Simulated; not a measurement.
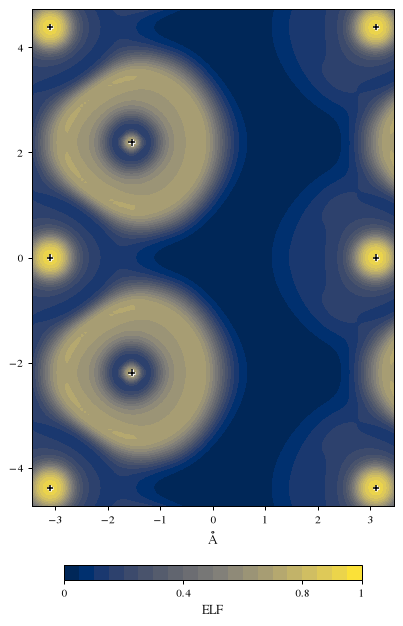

The ELF on a plane through atoms (crosses mark nuclei in the plane).

Method: DFT, PBE, PAW with the program's default frozen-core files, scalar-relativistic.

Candidates:
A. Si, a = 5.54 Å, b = 5.54 Å, c = 5.54 Å, α = 90.00°, β = 90.00°, γ = 90.00°. Space group Fd-3m; computed pressure about −3 GPa in this cell.
B. NbPd₃, a = 3.87 Å, b = 3.87 Å, c = 7.96 Å, α = 90.00°, β = 90.00°, γ = 90.00°. Space group I4/mmm; computed pressure about 10 GPa in this cell; computed without spin polarisation.
C. CuI, a = 6.20 Å, b = 6.20 Å, c = 6.20 Å, α = 90.00°, β = 90.00°, γ = 90.00°. Space group F-43m; computed without spin polarisation.

> Which system is this?

Candidate C: CuI on the (101) plane of the conventional cell, which holds Cu and I. Cu–I (2.68 Å): the ELF is about 0.55 at the midpoint.

Run times: 3 timed runs behind this (inputs of 2 to 4 atoms) needed 1.7 to 49 s of wall time each, on one thread of Intel Xeon Platinum 8488C (Sapphire Rapids), where recorded. Some hosts were shared, so the times are rough. The program was a development build.
